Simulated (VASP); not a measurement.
LiTaF6 (space group R-3, No. 148). Coordinates: a cell listed in the Materials Project, as set up for an electronic-structure calculation.

```
Ta F Li
1.0
     5.16934    0.00000    0.00000
    -2.58467    4.47678    0.00000
     0.00000    0.00000   13.57800
Ta F Li
3 18 3
Cartesian
  0.0000 0.0000 0.0000
  2.5847 1.4923 4.5260
  0.0000 2.9845 9.0520
  -0.5461 1.4626 1.1042
  1.5911 3.2725 1.1042
  -1.0449 4.2184 1.1042
  3.1308 0.0296 3.4218
  3.5783 2.6965 3.4218
  1.0449 1.7506 3.4218
  2.0385 2.9549 5.6302
  1.5911 0.2880 5.6302
  4.1244 1.2339 5.6302
  0.5461 1.5219 7.9478
  0.9936 4.1888 7.9478
  -1.5397 3.2428 7.9478
  -0.5461 4.4471 10.1562
  -0.9936 1.7802 10.1562
  1.5397 2.7262 10.1562
  3.1308 3.0142 12.4738
  0.9936 1.2043 12.4738
  3.6296 0.2583 12.4738
  0.0000 2.9845 2.2630
  0.0000 0.0000 6.7890
  2.5847 1.4923 11.3150
```

Analyse the octahedral framework, with x, y, z the pseudocubic axes in the order of the Glazer symbol.

Ta and Li at the centres, F at the shared corners, nothing in the cavities: a perovskite-type framework of corner-sharing octahedra with the large cavities empty (ReO3 type).

About x: out of phase, 11.6°; about y: out of phase, 11.6°; about z: out of phase, 11.6°. Glazer symbol a⁻a⁻a⁻ (angles are the components of the best-fitting rigid rotation, averaged over the octahedra).

Ta–F–Li angles along x: 147.5°; along y: 147.5°; along z: 147.5°.

Ta and Li are ordered in the rock-salt pattern: every octahedron is linked to six of the other kind.

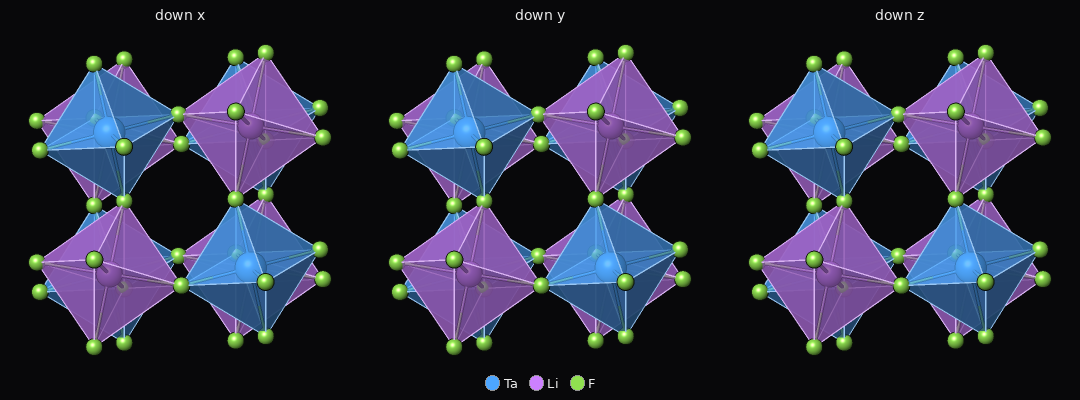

Blocks of 2 × 2 × 2 octahedra, seen down the three pseudocubic axes x, y and z (centre-to-centre directions).

Time and hardware: the PBE single point behind this (8 atoms in its input) took 1.8 min (wall time) on one MPI rank of Intel Xeon 6975P-C (Granite Rapids). The command was `mpirun -np 1 vasp_std > vasp.out`. The host was shared with other jobs.
